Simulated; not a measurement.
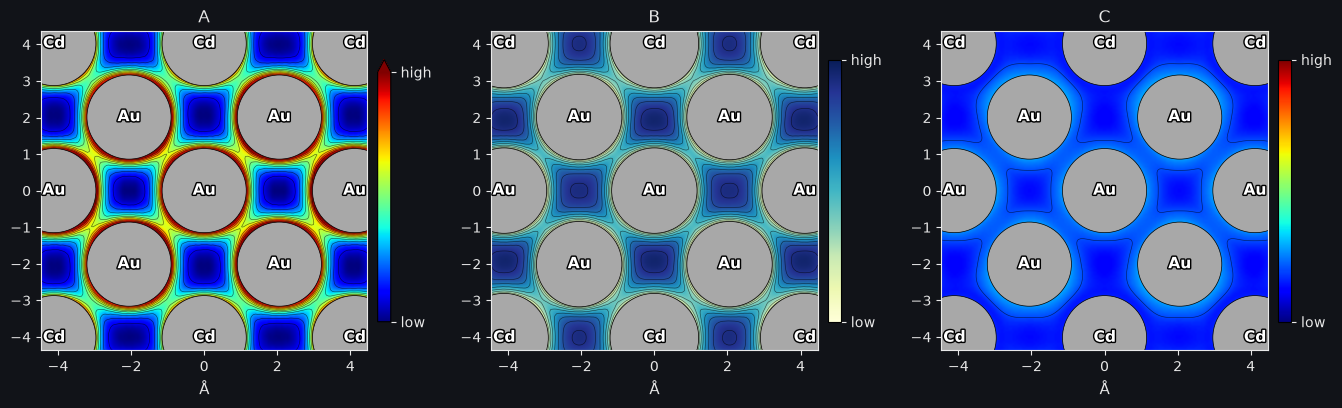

CdAu$_{3}$: 3 fields on the (100) plane of the conventional cell, with unlabelled colour scales. Grey discs cover the atomic cores.

Space group I4/mmm; a cell that goes back to a database of computed crystals (as listed there, or changed since), not necessarily the ambient phase; computed pressure about 13 GPa in this cell.

Level of theory: Kohn-Sham DFT of a periodic cell, PBE, built-in PAW.

> The panels show electron localisation function, electrostatic potential energy of an electron and valence pseudo-density in some order. Assign them.

Panel A: valence pseudo-density. Panel B: electrostatic potential energy of an electron (low next to the atoms, rising into the space between them). Panel C: electron localisation function. From the grid: Au–Au (2.88 Å): ρ is about 0.3 e/Å³ halfway; the ELF is about 0.20 at the midpoint: no localised pair shows between them. Cd–Au (2.88 Å): the density is about 0.25 e/Å³ at the midpoint; the ELF is about 0.20 at the midpoint; no shared electron pair shows on this line.

Run time: the PBE single point behind this (4 atoms in its input) needed 6.1 s of wall time on 2 threads of Intel Xeon at 2.6 GHz (Ice Lake), with a peak memory of 0.54 GiB. The host was shared with other jobs. The program was a development build.
